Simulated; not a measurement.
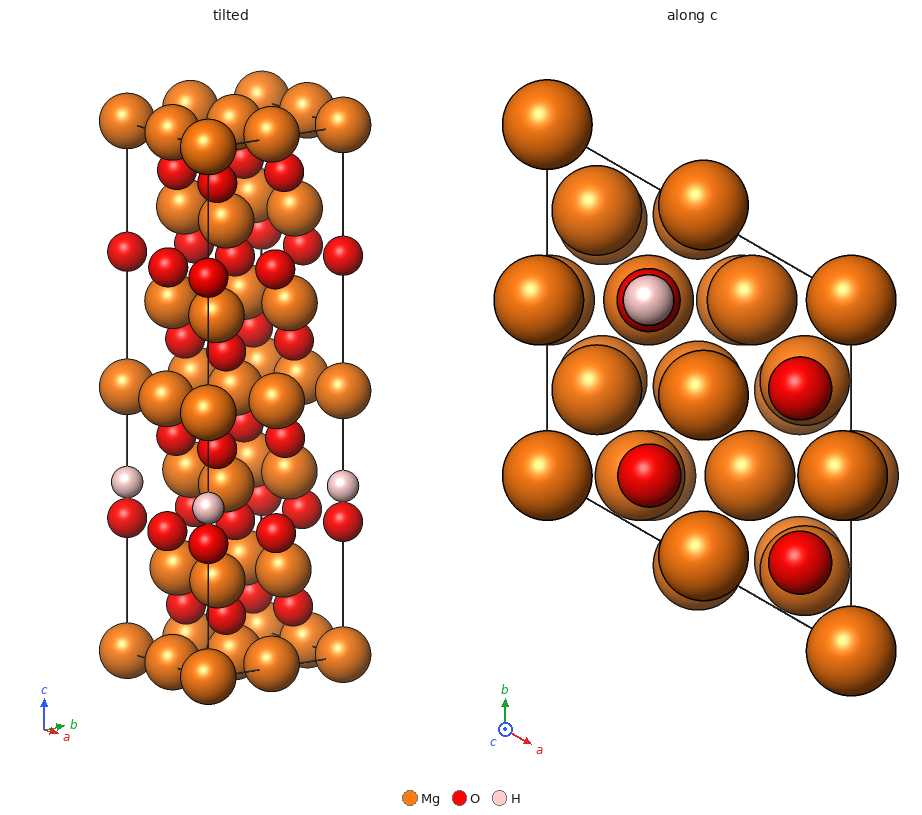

Spheres-only model, viewed slightly off an axis and along the c axis. Atoms at the boundary of the conventional unit cell (the box) are drawn once for each face, edge or corner they touch. Cell: a = 5.960 Å, b = 5.960 Å, c = 14.598 Å, α = 90.00°, β = 90.00°, γ = 120.00°.

In words:

- Formula: Mg8HO8.
- The atoms follow space group R3m (No. 160); the Bravais lattice is rhombohedral (trigonal R).
- Content of the cell: 24 Mg, 3 H, 24 O (Z = 3).
- The coordination shell of H holds one O at about 1.0 Å.

The structure was taken from a structure listed in the Materials Project, repeated into a supercell with a point defect put in. Later steps of the study changed the cell or its atoms. The atoms were relaxed in a fixed cell with DFT PBEsol, scalar-relativistic, plane waves, PAW.

The PBEsol relaxation behind this (17 atoms in its input) needed 16 s (wall time) on 4 threads of virtual AMD Turin (Zen 5), with a peak memory of 0.62 GiB. The host was shared, and the program was a development build.
